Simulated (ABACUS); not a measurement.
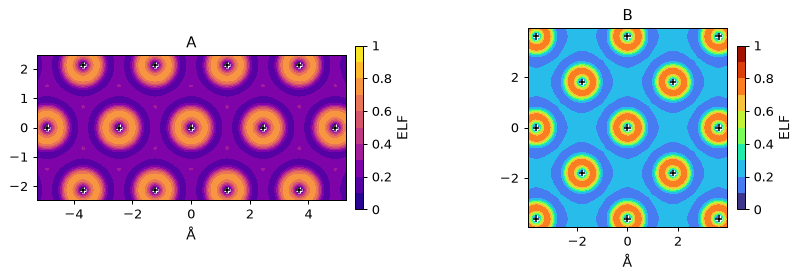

The ELF of 2 systems, each on a plane through atoms (crosses mark nuclei in the plane).

Method: ABACUS, Kohn-Sham DFT of a periodic cell, r2SCAN, SG15 ONCV 1.2 PBE.

System 1: Ni, the (111) plane of the conventional cell. Space group Fm-3m; a cell that goes back to a database of computed crystals (as listed there, or changed since), not necessarily the ambient phase; spin-polarised.

System 2: Cu, the (100) plane of the conventional cell. Space group Fm-3m; computed pressure about −4 GPa in this cell.

### Which map belongs to which system?

Panel A is system 1, Ni: the plane holds Ni. Ni–Ni (2.46 Å): the ELF is about 0.25 at the midpoint (no localised pair shows between them). Panel B is system 2, Cu: the plane holds Cu. Cu–Cu (2.56 Å): the ELF is about 0.20 at the midpoint; no shared electron pair shows on this line.

Run times: of two timed runs behind this (r2SCAN band structure), the shorter took 27 s of wall time and the longer 56 s, on 4 MPI ranks of AMD EPYC 7R13 (Zen 3) or Intel Xeon 6975P-C (Granite Rapids). The hosts were shared, so the times are rough.
